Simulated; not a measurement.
# ErCuGe (P6_3mc): reference runs

How does ErCuGe come out in PBE? The cell is run as given.

Everything below comes from runs of the program. Logs are shortened: lines on timing, memory, paths and dates and some standing lists are left out, and cuts for length are marked.

### 1 The crystal as given

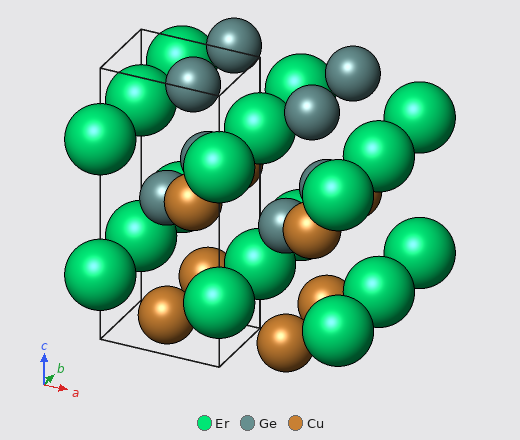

The structure, seen slightly off an axis (erbium green, germanium teal, copper orange).

The cell comes from a database or a generator and needn't be the stable form of this composition.

### 2 Single point, PBE, collinear spin, ferromagnetic start

File input.yaml:

```yaml
crystal:
  lattice:
    - [4.2111841123, 0.0, 0.0]
    - [-2.1055920562, 3.6469924213, 0.0]
    - [0.0, 0.0, 7.08986756]
  atoms:
    - { symbol: Er, position: [0.0, 0.0, 0.73765089], spin: 3.0 }
    - { symbol: Er, position: [0.0, 0.0, 0.23765089], spin: 3.0 }
    - { symbol: Ge, position: [0.3333333333, 0.6666666667, 0.46064629] }
    - { symbol: Ge, position: [0.6666666667, 0.3333333333, 0.96064629] }
    - { symbol: Cu, position: [0.6666666667, 0.3333333333, 0.52810182], spin: 0.6 }
    - { symbol: Cu, position: [0.3333333333, 0.6666666667, 0.02810182], spin: 0.6 }
hamiltonian:
  xc: pbe
  pseudopotentials: { kind: paw }
magnetization:
  spin_polarized: true
kpoints:
  mp_grid: { grid: [7, 7, 4] }
scf:
  occupations: { method: fermi_dirac, width: 0.05 }
output:
  forces: true
  stress: true
  eigenvalues: true
```

Potentials or basis: built-in PAW.

Run with:

```bash
> dft run input.yaml --threads 2 --pin off --max-ram 5120MiB --backend cpu --events-out ev --progress --plain --runs-dir out
```

Output:

```text
Warning: RAYON_NUM_THREADS=2 ignored (pool sized by the plan → 2); use --threads N
Engine: dft, x86_64-unknown-linux-gnu
Pseudopotentials: kind: paw
Pseudopotential: Er, paw, valence charge 22, recommended cutoff 420 eV (normal), Er.paw
Pseudopotential: Ge, paw, valence charge 14, recommended cutoff 420 eV (normal), Ge.paw
Pseudopotential: Cu, paw, valence charge 19, recommended cutoff 420 eV (normal), Cu.paw
Functional definition: PBE
  parameter kappa = 0.804
  parameter beta = 0.06672455060314922
  exchange = pbe_x(kappa = kappa, mu = beta*pi^2/3)
  correlation = pbe_c(beta = beta)
Crystal: 6 atoms, lattice volume = 108.887 Å³
Basis set: ecut = 420 eV, 2081 PW (Γ), exchange–correlation on 60×60×96 points (8 copies of the dense FFT grid, shifted against one another)
Bands: 71, of which v1, the nominal top of the filled ones, is band 55 counted from 1 (54 counted from 0)
Symmetry: 12 space group operations
Space group: P63mc (ITA 186), of the structure as read, at distance tolerance 4.8e-5 Å
Magnetic group: BNS 186.203 (UNI 1433), of the structure as read, at distance tolerance 4.8e-5 Å
k-points: 24 of 196 (time reversal used)
Non-local potential: Er, projectors of the file, l = 0: 3, l = 1: 2, l = 2: 2, l = 3: 3
Non-local potential: Ge, projectors of the file, l = 0: 2, l = 1: 2, l = 2: 3, l = 3: 1
Non-local potential: Cu, projectors of the file, l = 0: 3, l = 1: 2, l = 2: 3, l = 3: 1
PAW form: soft (Blöchl's): semilocal exchange-correlation on the pseudo side does not see the compensation charge
PAW one-centre angular grid: Er, 590 points (default); XC on 64 Gauss nodes
PAW one-centre angular grid: Ge, 590 points (default); XC on 64 Gauss nodes
PAW one-centre angular grid: Cu, 590 points (default); XC on 64 Gauss nodes
Initial density: superposition of atomic densities (chi_scale 0.1, normalization cell, long waves kept (reshape's long-wave potential 0.00 eV rms))
Starting moments: Σ|m| = 7.2 μB on 4 of 6 sites
Initial wavefunctions: pseudopotential atomic-orbital guess
Functional: x = pbe(κ = 0.804, μ = 0.2195149727645171), c = pbe(β = 0.06672455060314922)
SCF iter   1: F=—  HF=-46045.946848 eV  |F-HF|=—  |Δ(HF+E_count)|=         —  Δρ=3.09e-1 (↑2.75e-1 ↓3.09e-1)  dr2=3.03e2  dr2_m=4.71e-1  M=5.609 μB ∫|m|=5.689 μB  β_m=0.30  ethr=3.10e-3  ⟨swp⟩=4.8  Hψ=13745  notcnv=0  defer=15
Mixer restart at iter 1: flushing history
preconditioner: auto → Kerker (q_TF=auto, 2.733 Å⁻¹)  [metal: Δε(μ)=0.008 eV  Ē_g=13.715 eV  σ=0.050 eV  W_gap=0.04  n_scr=36 (ndim 8)  ℏωp=33.8 eV  f_vac=0.000  D(μ)=12.43/eV (n_scr^D=148)]
spin=Collinear: Kerker preconditioning applied to the charge; magnetization (m = ρ↑ − ρ↓) channel mixes plain (no charge-response kernel on spin).
SCF iter   2: F=—  HF=-46033.330833 eV  |F-HF|=—  |Δ(HF+E_count)|=    1.26e1  Δρ=1.33e-1 (↑1.22e-1 ↓1.33e-1)  dr2=3.45e1  dr2_m=9.74e-2  M=5.453 μB ∫|m|=5.469 μB  β_m=0.25  ethr=3.10e-3  ⟨swp⟩=4.1  Hψ=11744  notcnv=0  defer=271
SCF iter   3: F=—  HF=-46018.495786 eV  |F-HF|=—  |Δ(HF+E_count)|=    1.48e1  Δρ=5.14e-2 (↑4.42e-2 ↓5.14e-2)  dr2=4.34e0  dr2_m=6.06e-2  M=5.375 μB ∫|m|=5.384 μB  β_m=0.40  ethr=3.10e-3  ⟨swp⟩=3.8  Hψ=10230  notcnv=0  defer=232
SCF iter   4: F=—  HF=-46017.177085 eV  |F-HF|=—  |Δ(HF+E_count)|=    1.32e0  Δρ=1.88e-2 (↑1.88e-2 ↓1.81e-2)  dr2=1.35e0  dr2_m=1.57e-2  M=5.281 μB ∫|m|=5.281 μB  β_m=0.61  ethr=3.10e-3  ⟨swp⟩=3.0  Hψ=7476  notcnv=0  defer=266
SCF iter   5: F=—  HF=-46017.379391 eV  |F-HF|=—  |Δ(HF+E_count)|=   2.02e-1  Δρ=2.11e-2 (↑2.11e-2 ↓2.07e-2)  dr2=1.12e0  dr2_m=3.13e-3  M=5.242 μB ∫|m|=5.242 μB  β_m=0.49  ethr=1.22e-3  ⟨swp⟩=2.3  Hψ=6961  notcnv=0  defer=270
[... 39 lines left out ...]
an SCF along what the orbitals of the run's state read of its open shells (or to have them read: on a GPU, or by another smearing), with 6 of the crystal's symmetry operations given up (27 k-points in place of 24), reached no lower state that the run goes on to. This is no proof of a minimum
k-points: 28 of 196 (time reversal used)
iter 1 solved again at ethr=4.32e-11 eV; its pass at ethr=9.09e-7 eV (dr2=4.76e-8 eV) is discarded
SCF iter   1: F=—  HF=-46018.359710 eV  |F-HF|=—  |Δ(HF+E_count)|=         —  Δρ=6.67e-6 (↑9.16e-7 ↓6.67e-6)  dr2=4.76e-8  dr2_m=9.63e-9  M=5.419 μB ∫|m|=5.434 μB  ethr=4.32e-11  ⟨swp⟩=1.0  Hψ=15743  notcnv=0
spin=Collinear: Kerker preconditioning applied to the charge; magnetization (m = ρ↑ − ρ↓) channel mixes plain (no charge-response kernel on spin).
SCF iter   2: F=—  HF=-46018.359540 eV  |F-HF|=—  |Δ(HF+E_count)|=   1.70e-4  Δρ=1.12e-4 (↑4.39e-5 ↓1.12e-4)  dr2=1.35e-5  dr2_m=2.99e-6  M=5.420 μB ∫|m|=5.435 μB  ethr=9.09e-7  ⟨swp⟩=1.9  Hψ=13022  notcnv=0
SCF iter   3: F=—  HF=-46018.359710 eV  |F-HF|=—  |Δ(HF+E_count)|=   1.70e-4  Δρ=5.79e-6 (↑9.07e-7 ↓5.79e-6)  dr2=3.87e-8  dr2_m=6.78e-9  M=5.420 μB ∫|m|=5.434 μB  ethr=9.09e-11  ⟨swp⟩=2.1  Hψ=9424  notcnv=0
SCF iter   4: F=-46018.359710 eV  HF=-46018.359710 eV  |F-HF|=6.55e-10  |Δ(HF+E_count)|=   9.10e-9  Δρ=6.06e-7 (↑2.52e-7 ↓6.06e-7)  dr2=5.46e-10  dr2_m=6.50e-11  M=5.419 μB ∫|m|=5.434 μB  ethr=7.31e-11  ⟨swp⟩=1.1  Hψ=8179  notcnv=0
an SCF along what the orbitals of the run's state read of its open shells (or to have them read: on a GPU, or by another smearing), with 6 of the crystal's symmetry operations given up (28 k-points in place of 24), reached no lower state that the run goes on to. This is no proof of a minimum
SCF converged after 24 iterations
Magnetization: 5.4194 μB (57.7097 up, 52.2903 down)
Absolute magnetization: 5.4282 μB (∫|ρ↑−ρ↓|, with the PAW one-centre terms)
Spin contamination: 0.0788 ħ² per cell (⟨S²⟩ above its minimum at these occupations)
Per-site moments (μB) at R_I (Å): [(2.652098450349888, 1.1753418513302019), (2.6520984503498872, 1.1753418513302023), (0.0037961278840220585, 1.0221414577738812), (0.0037961278840224024, 1.0221414577738812), (0.014173923926385692, 1.0221414577738812), (0.014173923926385246, 1.0221414577738812)]
Free energy (F): -46018.359710 eV
Harris-Foulkes:  -46018.359710 eV  (|F-HF|=6.15e-8)
Internal energy: -46018.289119 eV  (E = F + TS)
E sigma→0 (E₀):  -46018.324414 eV
Entropy (-TS):   -0.070591 eV (-11.765 meV/atom)
Fermi energy:    14.515615 eV
--- Per-component energies (eV) ---
  E_band       = -813.245542
  E_kinetic    = 1592.691487
  E_local      = -21571.201704  (includes V_loc(G=0)·N_el)
  E_nonlocal   = 2936.121566
  E_hartree    = 9415.808311
  E_xc         = -729.357178
  E_vxc        = -827.984568  (∫ρ·V_xc dr)
  E_paw        = -21609.267385  (= ΣΔE_a)
  E_vpaw       = -1774.462351  (= ΣTr[D̂ρ^β])
  E_aug_tail   = 0.001125  (compensation charges beyond the density's cutoff)
  E_ewald      = -16053.085341
  E_smearing   = -0.070591  (= −TS)
  E_closure    = -0.000000  (closes the sum)
  Σ components = -46018.359710   (vs F -46018.359710, Δ=0.00e0)
--- Forces (eV/Å), atoms counted from 1 ---
  atom   1  Er    -0.00000000    -0.00000000     0.04347144
  atom   2  Er     0.00000000     0.00000000     0.04347144
  atom   3  Ge    -0.00000000     0.00000000     0.14775030
  atom   4  Ge     0.00000000    -0.00000000     0.14775030
  atom   5  Cu     0.00000000    -0.00000000    -0.19122705
  atom   6  Cu     0.00000000     0.00000000    -0.19122705
  max |Σ_I F_I| component: 1.06e-5 eV/Å
--- Stress (GPa, compression-positive) ---
        4.999969       0.000000       0.000000
        0.000000       4.999969      -0.000000
        0.000000      -0.000000       4.033268
  P = ⅓ Tr σ = 4.6777 GPa (46.777 kbar)
--- Band table (eV; the first three rows and the last of 48) ---
  k-point 0 ↑: bands = ["-98.3657", "-98.3657", "-55.7760", "-55.7760", "-55.7760", "-55.7760", "-55.6373", "-55.6372", "-34.9364", "-34.9222", "-9.2878", "-9.2707", "-9.2707", "-9.2703", "-9.2703", "-9.2111", "-9.2009", "-9.2009", "-9.1907", "-9.1907", "-9.1249", "-8.8524", "-8.8524", "-8.8461", "-8.8212", "-8.8212", "4.3197", "6.0452", "9.7718", "10.5493", "10.5493", "10.8423", "10.8423", "11.0552", "11.2331", "11.2331", "11.2826", "11.2826", "11.3334", "11.3497", "11.3497", "11.3926", "11.6018", "11.6018", "11.7849", "12.1553", "12.1553", "12.1688", "12.2116", "12.2310", "12.2310", "12.2359", "12.2376", "13.8337", "13.8337", "15.1204", "16.0151", "16.0151", "16.3059", "16.3059", "16.3372", "16.8157", "17.1173", "17.1173", "17.5018", "19.4576", "19.4576", "19.9517", "19.9517", "20.4072", "21.4465"]
  k-point 1 ↑: bands = ["-98.3657", "-98.3657", "-55.7760", "-55.7760", "-55.7760", "-55.7760", "-55.6373", "-55.6373", "-34.9343", "-34.9242", "-9.2710", "-9.2710", "-9.2707", "-9.2707", "-9.2620", "-9.2141", "-9.1988", "-9.1988", "-9.1917", "-9.1917", "-9.1006", "-8.8971", "-8.8481", "-8.8481", "-8.8260", "-8.8260", "4.5100", "5.6878", "10.1567", "10.5947", "10.5947", "10.8021", "10.8021", "10.9734", "11.2551", "11.2551", "11.2825", "11.2825", "11.3616", "11.3616", "11.3757", "11.4032", "11.5451", "11.5451", "11.9210", "12.1502", "12.1618", "12.1618", "12.2114", "12.2114", "12.2361", "12.2374", "12.3101", "14.0558", "14.0558", "14.4585", "15.5047", "15.5047", "16.0685", "16.2349", "16.2349", "16.8164", "17.6817", "17.6817", "18.6000", "18.7248", "18.7248", "20.0424", "20.1082", "21.4672", "21.4672"]
  k-point 2 ↑: bands = ["-98.3657", "-98.3657", "-55.7760", "-55.7760", "-55.7760", "-55.7760", "-55.6373", "-55.6373", "-34.9293", "-34.9293", "-9.2712", "-9.2712", "-9.2712", "-9.2712", "-9.2275", "-9.2275", "-9.1947", "-9.1947", "-9.1947", "-9.1947", "-9.0113", "-9.0113", "-8.8372", "-8.8372", "-8.8372", "-8.8372", "5.0277", "5.0277", "10.6998", "10.6998", "10.7011", "10.7011", "10.7011", "10.7011", "11.2788", "11.2788", "11.2788", "11.2788", "11.4104", "11.4104", "11.4321", "11.4321", "11.4321", "11.4321", "12.0942", "12.0942", "12.1811", "12.1811", "12.1811", "12.1811", "12.2367", "12.2367", "13.0761", "13.0761", "14.6451", "14.6451", "14.6451", "14.6451", "16.5740", "16.5740", "16.8824", "16.8824", "16.8824", "16.8824", "19.0231", "19.0231", "20.0077", "20.0077", "20.0077", "20.0077", "21.3092"]
  k-point 23 ↓: bands = ["-98.3460", "-98.3460", "-55.7521", "-55.7521", "-55.7521", "-55.7521", "-55.6280", "-55.6280", "-33.7652", "-33.7652", "-9.2323", "-9.2323", "-9.2256", "-9.2256", "-9.2026", "-9.2026", "-9.1932", "-9.1932", "-9.1891", "-9.1891", "-8.1785", "-8.1785", "-8.1699", "-8.1699", "-8.1281", "-8.1281", "6.3250", "6.3250", "10.0439", "10.0439", "10.9833", "10.9833", "11.1554", "11.1554", "11.3323", "11.3323", "11.6006", "11.6006", "11.6746", "11.6746", "12.2839", "12.2839", "13.4212", "13.4212", "13.4362", "13.4362", "13.4532", "13.4532", "13.5202", "13.5202", "13.9007", "13.9007", "14.6224", "14.6224", "14.6522", "14.6522", "14.7592", "14.7592", "15.9291", "15.9291", "18.2237", "18.2237", "19.0841", "19.0841", "20.1159", "20.1160", "20.4245", "20.4245", "21.2651", "21.2651", "22.6715"]
```

Run time: 1.9 min. Hardware: 2 threads of INTEL XEON PLATINUM 8581C at 2.30GHz (Emerald Rapids), shared host; peak memory 1.6 GiB.

What came out:

```yaml
Free_energy: -46018.3597 eV
Pressure: 4.7 GPa
Band_gap_on_the_k_mesh: none (metal or under the smearing width)
Net_moment: 5.42 μB per cell
Absolute_moment: 5.43 μB per cell
Site_moments: Er +2.65; Ge +0.00; Cu +0.01 μB
```

Stress tensor (GPa, compression positive):
```
5.00 0.00 0.00
0.00 5.00 0.00
0.00 0.00 4.03
```

Caveat: the magnetic or orbital state may not be the lowest; spin-orbit coupling is left out, which moves the levels of the heavy elements; without U or exact exchange the open f shell lies at the Fermi level, which spoils levels, moments and volumes. The state reached can hang on the start; a lower one may exist.
